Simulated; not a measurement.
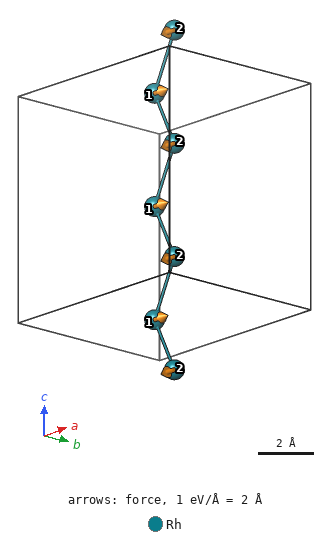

Starting geometry of a wire of composition Rh with the computed forces as orange arrows. Style: ball-and-stick. Shown: the 2 repeat of the cell, with the vacuum cut short, from a free direction.

Case: zigzag chain of atoms.

Method: DFT PBE, scalar-relativistic, plane waves, PAW. Set-up: plane-wave cutoff 420 eV; k-point mesh 1 × 1 × 15; occupations gaussian; smearing width 0.05 eV; collinear spin; cell relaxed at fixed a, b, alpha, beta, gamma; force threshold 0.01 eV/Å; at most 45 steps.

Question: Is this structure relaxed? If not, where do the atoms go?

Answer: It isn't relaxed: the largest force vector, on Rh atoms, is 0.39 eV/Å. Measured relative to the changing cell, the final displacements run against the starting forces (cosine between the two patterns −1.00). The largest moves relative to the structure's centre, 0.15 Å, are those of Rh1 and Rh2. Along the periodic axis the drawn cell goes c 8.775 → 7.269 Å (−17.2 %). Among the contacts that change: Rh1–Rh2 2.453 → 2.294 Å. Among the angles between lasting bonds that change: Rh2–Rh1–Rh2 126.9° → 104.7°. After 7 accepted moves (9 points after the start) the energy has fallen by 0.445 eV per cell of the calculation. Largest force component: 0.39 eV/Å at the start, 0.0013 eV/Å at the end. The line search rejected the trial step at point 6 of the run, counted from 0. At 1 point the geometry stayed and the basis and grid were re-selected for the new cell (energy shift of 3.8 meV per cell of the calculation at most each time).

Limits of the set-up: the k-point mesh may be coarse for a cell with partly filled bands.

The PBE cell relaxation behind this (2 atoms in its input) took 49 s (wall time) on 2 threads of AMD EPYC 7R13 (Zen 3), with a peak memory of 0.69 GiB. Launch command: `dft run input.yaml --threads 2 --pin off --max-ram 5120MiB --backend cpu --events-out ev --progress --plain --runs-dir out`. The host was shared with other jobs. The program was a development build.
